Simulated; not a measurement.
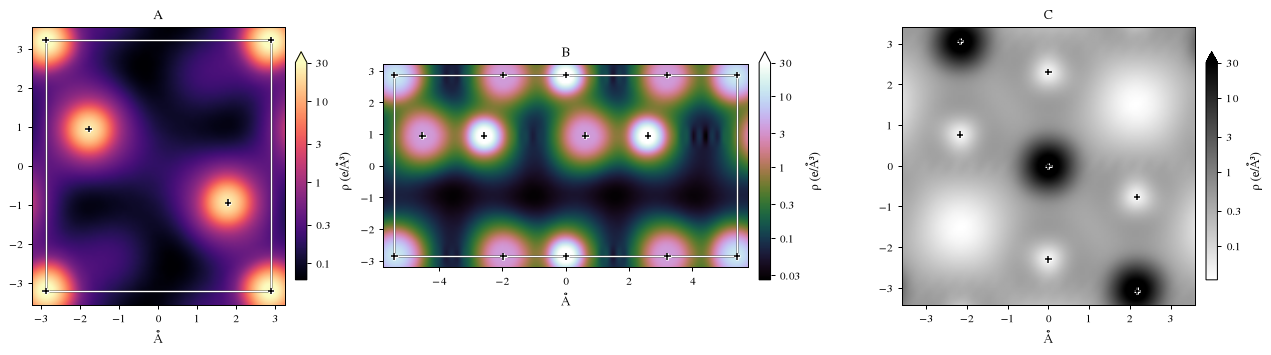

The valence charge density (pseudo) of 3 systems, each on a plane through atoms (crosses mark nuclei in the plane).

All numbers below come from DFT PBEsol, scalar-relativistic, plane waves, PAW.

System 1: CoSi2, the (11̄0) plane of the calculation cell. Space group Fm-3m; computed without spin polarisation.

```yaml
crystal:
  lattice:
    - [0.00000, -2.65625, -2.65625]
    - [-2.65625, 0.00000, -2.65625]
    - [2.65625, 2.65625, -5.31251]
  atoms:
    - { symbol: Co, position: [0.00000, 0.00000, 0.00000] }
    - { symbol: Co, position: [0.50000, 0.50000, 0.50000] }
    - { symbol: Si, position: [0.12500, 0.12500, 0.62500] }
    - { symbol: Si, position: [0.62500, 0.62500, 0.12500] }
    - { symbol: Si, position: [0.37500, 0.37500, 0.87500] }
    - { symbol: Si, position: [0.87500, 0.87500, 0.37500] }
```

System 2: InGa3N4, the (110) plane of the conventional cell. Space group P3m1; a structure from a database of computed crystals, not necessarily the ambient phase; computed pressure about −6 GPa in this cell.

```
CELL_PARAMETERS angstrom
3.30561 0.00000 0.00000
-1.65280 2.86274 0.00000
0.00000 0.00000 10.82516
ATOMIC_POSITIONS crystal
In 0.00000 0.00000 0.99853
Ga 0.66667 0.33333 0.25949
Ga 0.66667 0.33333 0.73801
Ga 0.00000 0.00000 0.49822
N 0.66667 0.33333 0.07996
N 0.66667 0.33333 0.55597
N 0.00000 0.00000 0.31644
N 0.00000 0.00000 0.79518
```

System 3: FeSb2, the (001) plane of the conventional cell. Space group Pnnm; computed without spin polarisation.

```xyz
6
Lattice="5.7730 0.0000 0.0000 0.0000 6.4297 0.0000 0.0000 0.0000 3.1179" Properties=species:S:1:pos:R:3 pbc="T T T"
Fe    0.0000    0.0000    0.0000
Fe    2.8865    3.2148    1.5589
Sb    1.1018    4.1570    0.0000
Sb    4.6711    2.2727    0.0000
Sb    3.9883    5.4875    1.5589
Sb    1.7847    0.9421    1.5589
```

Which map belongs to which system?

Answer. Panel A is system 3, FeSb2: the plane holds Fe and Sb. Fe–Sb (2.53 Å): ρ is about 0.46 e/Å³ halfway. Panel B is system 2, InGa3N4: the plane holds In, Ga and N. Ga–N (1.94 Å): ρ at the midpoint is about 0.72 e/Å³. Panel C is system 1, CoSi2: the plane holds Co and Si. Co–Si (2.30 Å): ρ is about 0.51 e/Å³ halfway.

Cost: 3 timed runs behind this (PBEsol single point; inputs of 6 to 8 atoms) took 21 to 61 s of wall time each, on 2 threads of Arm Neoverse V1 or Intel Xeon 6975P-C (Granite Rapids). Launch command: `dft run input.yaml --threads 2 --pin off --max-ram 5120MiB --backend cpu --events-out ev --progress --plain --runs-dir out`. The hosts were shared, and the program was a development build.
